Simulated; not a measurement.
**GW calculation, with input and output: InP**

- system: InP (P6₃mc, 4 atoms in the cell)
- method: G0W0 on LDA, plane waves, PAW, no spin polarisation

The structure derives from a Materials Project entry. The geometry comes from this level: r2SCAN. It belongs to a series of runs on one base structure; here: starting point. Figures and captions count atoms from 1; the log counts them from 0 in places.

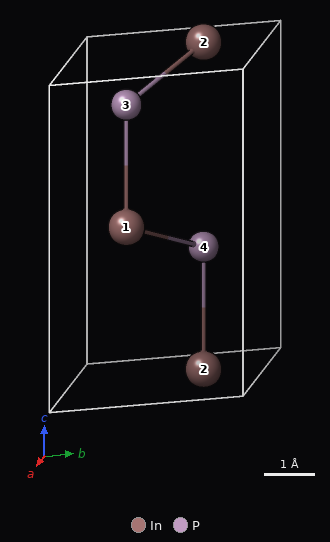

*The input geometry (ball-and-stick view of the cell of the calculation, seen slightly off an axis; atoms are numbered from 1 in the order of the input).*

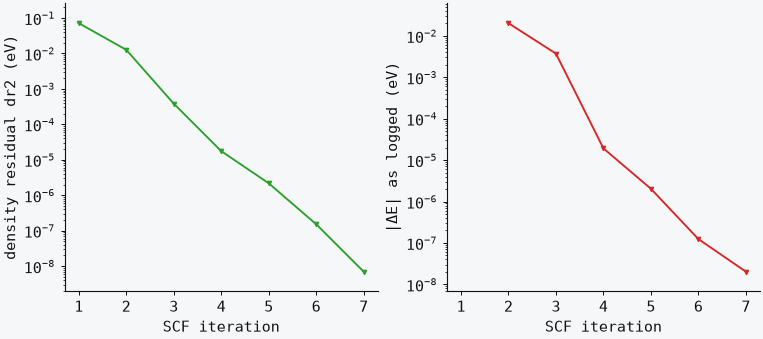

*Convergence of the self-consistent field: density residual dr2 and size of the energy change against the SCF iteration.*

The residual falls at every step.

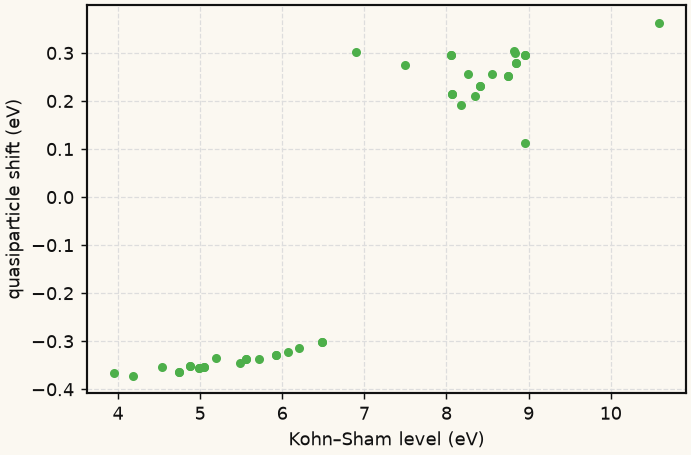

*Quasiparticle corrections (linearised) against the Kohn–Sham levels, for the bands and k-points computed.*

On this mesh the gap goes from 0.41 to 1.00 eV.

The input and output of the run follow.

**Input**
```yaml
crystal:
  lattice:
    - [4.1703661358, 0.0, 0.0]
    - [-2.0851830679, 3.6116430167, 0.0]
    - [0.0, 0.0, 6.8447261556]
  atoms:
    - { symbol: In, position: [0.6666666667, 0.3333333333, 0.5002426635] }
    - { symbol: In, position: [0.3333333333, 0.6666666667, 0.0002426635] }
    - { symbol: P, position: [0.6666666667, 0.3333333333, 0.8747583365] }
    - { symbol: P, position: [0.3333333333, 0.6666666667, 0.3747583365] }
kpoints:
  mp_grid: { grid: [6, 6, 2] }
hamiltonian:
  xc: lda
scf:
  occupations: { method: fixed }
gw:
  n_empty_bands: 387
  ecut_chi: 140
  qp_bands: [v2, c2]
  qp_kpoints: band_edges
  screening: { model: contour_deformation }
```

Launch command:
```bash
dft run input.yaml --threads 2 --pin off --max-ram 3686MiB --backend cpu --events-out ev --progress --plain --runs-dir out
```

**Log**
```
Engine: dft, aarch64-unknown-linux-gnu
Pseudopotentials: kind: paw
Pseudopotential: In, paw, valence charge 13, recommended cutoff 420 eV (normal), In.paw
Pseudopotential: P, paw, valence charge 5, recommended cutoff 420 eV (normal), P.paw
Functional definition: SPW92
  exchange = slater_x
  correlation = pw_c
Crystal: 4 atoms, lattice volume = 103.094 Å³
Basis set: ecut = 420 eV, 1985 PW (Γ)
Bands: 22, of which v1, the nominal top of the filled ones, is band 18 counted from 1 (17 counted from 0)
Symmetry: 12 space group operations
Space group: P63mc (ITA 186), of the structure as read, at distance tolerance 4.7e-5 Å
k-points: 14 of 72
Non-local potential: In, projectors of the file, l = 0: 2, l = 1: 2, l = 2: 2, l = 3: 2
Non-local potential: P, projectors of the file, l = 0: 2, l = 1: 2, l = 2: 2
PAW form: soft (Blöchl's): semilocal exchange-correlation on the pseudo side does not see the compensation charge
PAW frozen core: In, regenerated for the run's functional, and the local potential with it (the file was generated under x = pbe(κ = 0.804, μ = 0.2195149727645171), c = pbe(β = 0.06672455060314922))
PAW frozen core: P, regenerated for the run's functional, and the local potential with it (the file was generated under x = pbe(κ = 0.804, μ = 0.2195149727645171), c = pbe(β = 0.06672455060314922))
PAW one-centre angular grid: In, 590 points (default); XC on 64 Gauss nodes
PAW one-centre angular grid: P, 110 points (default); XC on 64 Gauss nodes
Initial density: superposition of atomic densities (neutral atoms: chi_scale 0, normalization atom), corrected by the library's trained network
Initial wavefunctions: pseudopotential atomic-orbital guess
Functional: x = slater, c = lda
SCF iter   1: F=—  HF=-12367.064228 eV  |F-HF|=—  |Δ(HF+E_count)|=         —  Δρ=8.18e-3  dr2=7.18e-2  ethr=1.77e-3  ⟨swp⟩=5.4  Hψ=1309  notcnv=0  defer=26
preconditioner: auto → Resta (q_TF=auto, 2.289 Å⁻¹)  ε∞=3.8  [insulator: Δε(μ)=0.349 eV  Ē_g=13.047 eV  n_scr=22 (ndim 8)  ℏωp=21.9 eV  f_vac=0.034  ε∞_Penn≈3.8]
SCF iter   2: F=—  HF=-12367.044075 eV  |F-HF|=—  |Δ(HF+E_count)|=   2.02e-2  Δρ=3.50e-3  dr2=1.27e-2  ethr=2.00e-4  ⟨swp⟩=2.1  Hψ=497  notcnv=0  defer=27
SCF iter   3: F=—  HF=-12367.040357 eV  |F-HF|=—  |Δ(HF+E_count)|=   3.72e-3  Δρ=6.13e-4  dr2=3.85e-4  ethr=3.53e-5  ⟨swp⟩=3.9  Hψ=618  notcnv=0  defer=27
SCF iter   4: F=—  HF=-12367.040338 eV  |F-HF|=—  |Δ(HF+E_count)|=   1.92e-5  Δρ=9.79e-5  dr2=1.76e-5  ethr=1.07e-6  ⟨swp⟩=2.2  Hψ=398  notcnv=0  defer=27
SCF iter   5: F=—  HF=-12367.040340 eV  |F-HF|=—  |Δ(HF+E_count)|=   2.03e-6  Δρ=4.62e-5  dr2=2.18e-6  ethr=4.89e-8  ⟨swp⟩=2.0  Hψ=540  notcnv=0  defer=26
SCF iter   6: F=—  HF=-12367.040340 eV  |F-HF|=—  |Δ(HF+E_count)|=   1.24e-7  Δρ=9.69e-6  dr2=1.52e-7  ethr=6.05e-9  ⟨swp⟩=2.0  Hψ=560  notcnv=0  defer=26
SCF iter   7: F=-12367.040340 eV  HF=-12367.040340 eV  |F-HF|=2.47e-10  |Δ(HF+E_count)|=   2.03e-8  Δρ=2.21e-6  dr2=6.99e-9  ethr=2.78e-10  ⟨swp⟩=8.1  Hψ=1354  notcnv=0
SCF 1 converged in 7 iterations: F = -12367.040340 eV  dr2 = 6.99e-9
  greatest PAW one-centre occupation: 0.982 electrons in one spin orbital (limit 2), on the In atom at site 0 (counted from 0), in its partial waves of l = 2
NSCF: frozen V_eff on 14 k-points
G₀W₀ screening: q 1/14
G₀W₀ screening: q 2/14 (q-point 11)
G₀W₀ screening: q 3/14 (q-point 12)
G₀W₀ screening: q 4/14 (q-point 3)
G₀W₀ screening: q 5/14 (q-point 4)
G₀W₀ screening: q 6/14 (q-point 5)
G₀W₀ screening: q 7/14 (q-point 6)
G₀W₀ screening: q 8/14 (q-point 9)
G₀W₀ screening: q 9/14 (q-point 10)
G₀W₀ screening: q 10/14 (q-point 7)
G₀W₀ screening: q 11/14 (q-point 8)
G₀W₀ screening: q 12/14 (q-point 13)
G₀W₀ screening: q 13/14 (q-point 14)
G₀W₀ screening: q 14/14 (q-point 2)
G₀W₀ self-energy: k 1/11
G₀W₀ self-energy: k 2/11
G₀W₀ self-energy: k 3/11
G₀W₀ self-energy: k 4/11
G₀W₀ self-energy: k 5/11
G₀W₀ self-energy: k 6/11
G₀W₀ self-energy: k 7/11
G₀W₀ self-energy: k 8/11
G₀W₀ self-energy: k 9/11
G₀W₀ self-energy: k 10/11
G₀W₀ self-energy: k 11/11
SCF converged after 7 iterations
Free energy (F): -12367.040340 eV
Harris-Foulkes:  -12367.040340 eV  (|F-HF|=2.47e-10)
Internal energy: -12367.040340 eV  (E = F + TS)
E sigma→0 (E₀):  -12367.040340 eV
Fermi energy:    6.488446 eV
--- Per-component energies (eV) ---
  E_band       = -122.622397
  E_kinetic    = 627.252317
  E_local      = -2839.209391  (includes V_loc(G=0)·N_el)
  E_nonlocal   = 811.216488
  E_hartree    = 1113.150646
  E_xc         = -547.865274
  E_vxc        = -322.080411  (∫ρ·V_xc dr)
  E_paw        = -9112.722922  (= ΣΔE_a)
  E_vpaw       = -626.103812  (= ΣTr[D̂ρ^β])
  E_aug_tail   = 0.000058  (compensation charges beyond the density's cutoff)
  E_ewald      = -2419.666037
  E_core_change = 0.803776  (= ΣΔE_core)
  E_smearing   = -0.000000  (= −TS)
  E_closure    = 0.000000  (closes the sum)
  Σ components = -12367.040340   (vs F -12367.040340, Δ=0.00e0)
--- Band table (eV; the first three rows and the last of 14) ---
  k-point 0: bands = ["-7.7958", "-7.6847", "-7.6776", "-7.6776", "-7.6565", "-7.6565", "-7.5566", "-7.5566", "-7.5245", "-7.5245", "-4.9611", "-3.2801", "0.7235", "5.4686", "5.4686", "6.3786", "6.4884", "6.4884", "6.8981", "7.4901", "10.3068", "10.3068"]
  k-point 1: bands = ["-7.7410", "-7.7410", "-7.6685", "-7.6685", "-7.6685", "-7.6685", "-7.5392", "-7.5392", "-7.5392", "-7.5392", "-4.3049", "-4.3049", "2.9423", "2.9423", "5.9256", "5.9256", "5.9256", "5.9256", "8.0576", "8.0576", "10.9138", "10.9138"]
  k-point 2: bands = ["-7.8092", "-7.7100", "-7.6729", "-7.6658", "-7.6419", "-7.6410", "-7.5620", "-7.5548", "-7.5332", "-7.5211", "-4.6882", "-3.0843", "0.8463", "4.0012", "4.6083", "5.0540", "6.0726", "6.2104", "8.2602", "8.5552", "10.1013", "10.7702"]
  k-point 13: bands = ["-7.8162", "-7.8162", "-7.6266", "-7.6266", "-7.6210", "-7.6210", "-7.5457", "-7.5457", "-7.5420", "-7.5420", "-2.7594", "-2.7594", "0.7659", "0.7659", "3.2638", "3.2638", "5.0430", "5.0430", "8.8487", "8.8487", "11.0062", "11.0062"]
--- G₀W₀: contour deformation, 8 samples at zero and on the imaginary axis and 1 off it, 72 q-points, 387 empty bands' worth ---
  eigenvalues of the whole cell's RPA ε∞ on this k-mesh (on a slab, of 1 + 4πα/V) = 46.5118, 70.4853, 70.4853; static W/v taken at q = 0 is 0.017437
  bands read: the sum over 405 bands ends inside a degenerate multiplet in 8 slots, whose members it reads at an even weight; the widest, k=1: bands 403 to 406 (counted from 1) at 3/4 each
  gw.qp_kpoints: band_edges: 11 of 14 stored k-points solved, in 1 pass; an edge of the gap read off the rows below is read off those points alone
    valence top: of the k-points left out ik 8 came nearest to being solved in a further pass, in band 18 (counted from 1, as in the quasiparticle table): it holds the edge there only if its correction is more favourable than any solved in that band by at least 0.945 eV; those differ by 0.064 eV
    conduction bottom: of the k-points left out ik 8 came nearest to being solved in a further pass, in band 19 (counted from 1, as in the quasiparticle table): it holds the edge there only if its correction is more favourable than any solved in that band by at least 2.045 eV; those differ by 0.184 eV
    ik  band        ε_KS         Σx   Σc(E_QP)       V_xc       Z   E_QP_lin       E_QP  E_QP is
     0    17      6.4884   -16.4197     0.9699   -15.1548  0.7175     6.1872     6.1935  root
     0    18      6.4884   -16.4197     0.9699   -15.1548  0.7175     6.1872     6.1935  root
     0    19      6.8981   -10.7231    -3.6919   -14.7112  0.7395     7.2005     7.1942  root
     0    20      7.4901    -9.1068    -3.8423   -13.2189  0.7427     7.7650     7.7598  root
     1    17      5.9256   -16.1247     1.2196   -14.5853  0.7158     5.5979     5.6058  root
     1    18      5.9256   -16.1247     1.2196   -14.5853  0.7158     5.5979     5.6058  root
     1    19      8.0576    -9.1048    -3.9778   -13.3719  0.7387     8.3531     8.3470  root
     1    20      8.0576    -9.1048    -3.9778   -13.3719  0.7387     8.3531     8.3470  root
     2    17      6.0726   -16.1742     1.2064   -14.6538  0.7153     5.7511     5.7587  root
     2    18      6.2104   -16.2776     1.1046   -14.8660  0.7165     5.8963     5.9035  root
     2    19      8.2602   -10.3355    -3.8543   -14.4414  0.7284     8.5161     8.5118  root
     2    20      8.5552    -8.7159    -4.0296   -12.9981  0.7350     8.8124     8.8077  root
     3    17      5.5602   -15.8704     1.3544   -14.1868  0.7131     5.2222     5.2309  root
     3    18      5.5602   -15.8704     1.3544   -14.1868  0.7131     5.2222     5.2309  root
     3    19      8.9531    -8.8146    -4.2354   -13.3398  0.7297     9.2493     9.2429  root
     3    20      8.9531    -8.8146    -4.2354   -13.3398  0.7297     9.2493     9.2429  root
     4    17      5.1988   -15.3774     1.4317   -13.6194  0.7106     4.8637     4.8724  root
     4    18      5.7118   -16.0718     1.3575   -14.3866  0.7129     5.3757     5.3842  root
     4    19      8.3451    -7.6954    -3.9513   -11.8537  0.7421     8.5549     8.5520  root
     4    20      8.8275    -9.0522    -4.2517   -13.6006  0.7292     9.1310     9.1241  root
     5    17      4.9857   -15.6256     1.6106   -13.6689  0.7072     4.6294     4.6396  root
     5    18      4.9857   -15.6256     1.6106   -13.6689  0.7072     4.6294     4.6396  root
     5    19      8.4124    -8.0179    -3.9937   -12.2382  0.7401     8.6427     8.6391  root
     5    20      8.4124    -8.0179    -3.9937   -12.2382  0.7401     8.6427     8.6391  root
     6    17      4.5342   -14.9073     1.6726   -12.8907  0.7042     4.1796     4.1901  root
     6    18      5.4922   -15.9906     1.4625   -14.1923  0.7112     5.1471     5.1565  root
     6    19      8.1818    -7.4909    -3.9116   -11.5918  0.7444     8.3735     8.3711  root
     6    20      8.8289    -8.7045    -4.2553   -13.2536  0.7315     9.1293     9.1227  root
     7    17      4.7456   -15.5439     1.7195   -13.4722  0.7045     4.3824     4.3934  root
     7    18      4.7456   -15.5439     1.7195   -13.4722  0.7045     4.3824     4.3934  root
     7    19      8.0698    -8.1023    -3.8969   -12.2112  0.7426     8.2847     8.2817  root
     7    20      8.0698    -8.1023    -3.8969   -12.2112  0.7426     8.2847     8.2817  root
    11    17      4.8817   -15.6049     1.6554   -13.6084  0.7059     4.5308     4.5407  root
    11    18      4.8817   -15.6049     1.6554   -13.6084  0.7059     4.5308     4.5407  root
    11    19      8.7540    -8.3836    -4.1469   -12.7774  0.7342     9.0053     9.0009  root
    11    20      8.7540    -8.3836    -4.1469   -12.7774  0.7342     9.0053     9.0009  root
    12    17      3.9505   -15.1037     2.0149   -12.7352  0.6913     3.5853     3.5969  root
    12    18      4.1864   -15.2558     2.0235   -12.8731  0.6924     3.8147     3.8271  root
    12    19      8.9595    -5.7799    -3.9478    -9.8396  0.7460     9.0721     9.0714  root
    12    20     10.5905    -9.1366    -5.1184   -14.6066  0.6921    10.9536    10.9421  root
    13    17      5.0430   -15.7902     1.6357   -13.8110  0.7066     4.6895     4.6996  root
    13    18      5.0430   -15.7902     1.6357   -13.8110  0.7066     4.6895     4.6996  root
    13    19      8.8487    -8.2300    -4.2633   -12.7665  0.7344     9.1276     9.1219  root
    13    20      8.8487    -8.2300    -4.2633   -12.7665  0.7344     9.1276     9.1219  root
```

**Results in brief**

```csv
quantity,value
outcome,converged
space group (tolerance 0.01 Å),P6₃mc (186)
electrons treated,36
free energy,−12367.0403 eV
Fermi energy,6.488 eV
gap on the k-point mesh,0.41 eV
quasiparticle gap on the mesh,1.00 eV
hardware,"2 threads of Arm Neoverse N1, 54 GiB of memory available, shared host"
wall time,19 min (CPU time 38 min)
peak memory,1.3 GiB
```

The GW levels are not extrapolated in basis or mesh.
